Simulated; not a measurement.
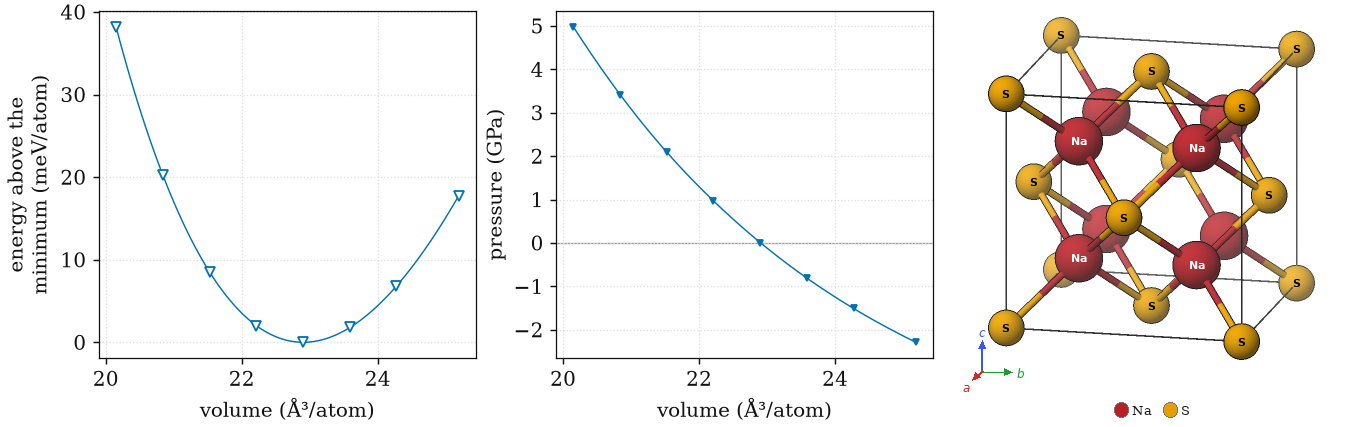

Calculation: third-order Birch-Murnaghan fit to density functional energies at scaled volumes of the given relaxed cell, shape and atoms relaxed at each volume (as far as symmetry leaves them free); energies count from the fitted minimum; plane waves with PAW datasets, Γ-centred k mesh. Level: PBEsol, no spin polarisation.

```csv
setting,value
wave cutoff,420 eV
k mesh,8×8×8
occupations,Gaussian
smearing width,0.02 eV
```

Cell as given: a = 4.597 Å, b = 4.597 Å, c = 4.597 Å, α = 60.00°, β = 60.00°, γ = 60.00°; 3 atoms.

Caption: Energy above the minimum and pressure against volume for Na₂S, space group Fm-3m (No. 225). The conventional cell is drawn beside the plot.

A third-order Birch–Murnaghan fit gives V0 = 22.90 Å³/atom, B0 = 29.5 GPa and B′ = 4.3. The energy above the minimum is 38.2 meV/atom at volume 20.151 Å³/atom and 17.7 meV/atom at 25.188 Å³/atom; the lowest computed point is at volume 22.898 Å³/atom (0.0 meV/atom). The pressure falls from 4.98 GPa at volume 20.151 Å³/atom to −2.29 GPa at 25.188 Å³/atom, and changes sign near 22.91 Å³/atom.

Wall times with 3 atoms in the input, where recorded: PBEsol single point (7 runs), 1.4 to 1.9 s each on one thread of Arm Neoverse V2; PBEsol cell relaxation, 7.2 s on 4 threads of Intel Xeon Platinum 8259CL (Skylake/Cascade Lake). The times give a sense of scale, and aren't a controlled comparison. The hosts were shared, and the program was a development build.
